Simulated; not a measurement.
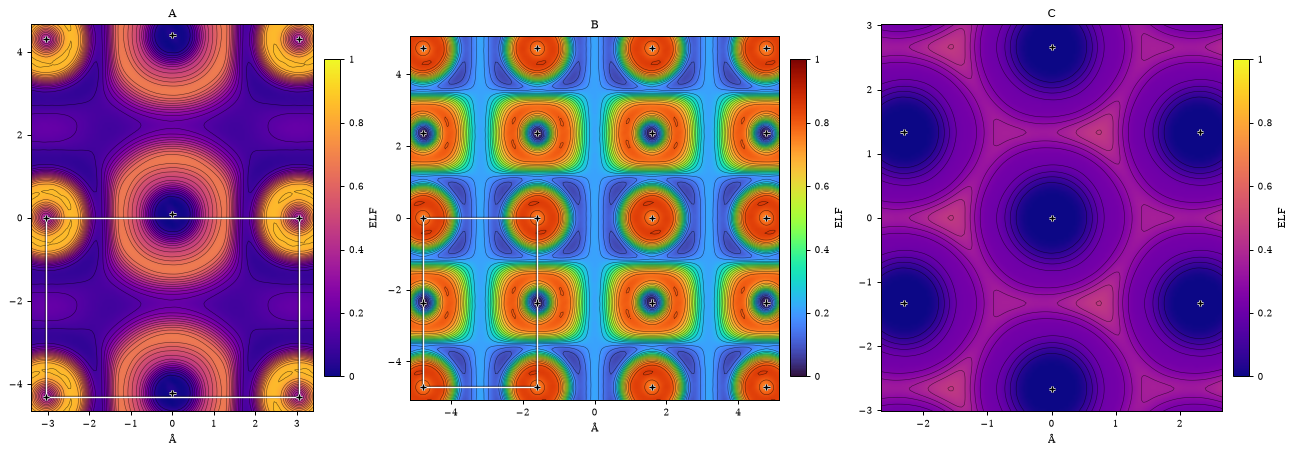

The electron localisation function of 3 systems, each on a plane through atoms (crosses mark nuclei in the plane).

Computed with DFT PBEsol, scalar-relativistic, plane waves, PAW.

System 1: Zn, the (001) plane of the conventional cell. Space group C2/m; changed on purpose from its base cell (atom 1 (Zn) moved by (-0.150, -0.150) A along y and z); not relaxed (largest force 0.3 eV/Å); computed pressure about −5 GPa in this cell.

```cif
data_structure
_symmetry_space_group_name_H-M 'P 1'
_symmetry_Int_Tables_number 1
_cell_length_a 4.6156
_cell_length_b 2.6648
_cell_length_c 4.9467
_cell_angle_alpha 90.000
_cell_angle_beta 90.000
_cell_angle_gamma 90.000
_cell_volume 60.84
loop_
_atom_site_label
_atom_site_type_symbol
_atom_site_fract_x
_atom_site_fract_y
_atom_site_fract_z
_atom_site_occupancy
Zn1 Zn 0.68292 0.00000 0.76516 1
Zn2 Zn 0.18292 0.50000 0.76516 1
Zn3 Zn 0.81708 0.50000 0.23484 1
Zn4 Zn 0.31708 0.00000 0.23484 1
```

System 2: YTe, the (100) plane of the conventional cell. Space group Imm2; changed on purpose from its base cell (all Te atoms moved +0.087 Å, as atom 2 towards its neighbour atom 2 (Te) at 4.310 A); not relaxed (largest force 0.5 eV/Å); computed without spin polarisation.

System 3: HfC, the (100) plane of the conventional cell. Space group I4/mmm; changed on purpose from its base cell (strain -0.030 along x and y, +0.015 along z, atoms carried along); computed pressure about 6 GPa in this cell.

```cif
data_structure
_symmetry_space_group_name_H-M 'P 1'
_symmetry_Int_Tables_number 1
_cell_length_a 3.1894
_cell_length_b 3.1894
_cell_length_c 4.7198
_cell_angle_alpha 90.000
_cell_angle_beta 90.000
_cell_angle_gamma 90.000
_cell_volume 48.01
loop_
_atom_site_label
_atom_site_type_symbol
_atom_site_fract_x
_atom_site_fract_y
_atom_site_fract_z
_atom_site_occupancy
Hf1 Hf 0.50000 0.50000 0.00000 1
Hf2 Hf 0.00000 0.00000 0.50000 1
C1 C 0.00000 0.00000 0.00000 1
C2 C 0.50000 0.50000 0.50000 1
```

**Which map belongs to which system?**

Panel A is system 2, YTe: the plane holds Y and Te. Y–Te (3.05 Å): the ELF peaks at about 0.65 in the valence shell of Te, 1.3 Å from its nucleus, and is about 0.35 at the midpoint. Panel B is system 3, HfC: the plane holds Hf and C. Hf–Hf (3.19 Å): the ELF is about 0.20 at the midpoint: no localised pair shows between them. Panel C is system 1, Zn: the plane holds Zn. Zn–Zn (2.66 Å): the ELF is about 0.35 at the midpoint.

Timing: 3 timed runs behind this (PBEsol single point; inputs of 2 atoms) took 13 to 47 s of wall time each, on one thread of Arm Neoverse V1 or Arm Neoverse V2. Launch command: `dft run input.yaml --threads 1 --pin off --max-ram 2560MiB --backend cpu --events-out ev --progress --plain --runs-dir out`. The hosts were shared with other jobs. The program was a development build.
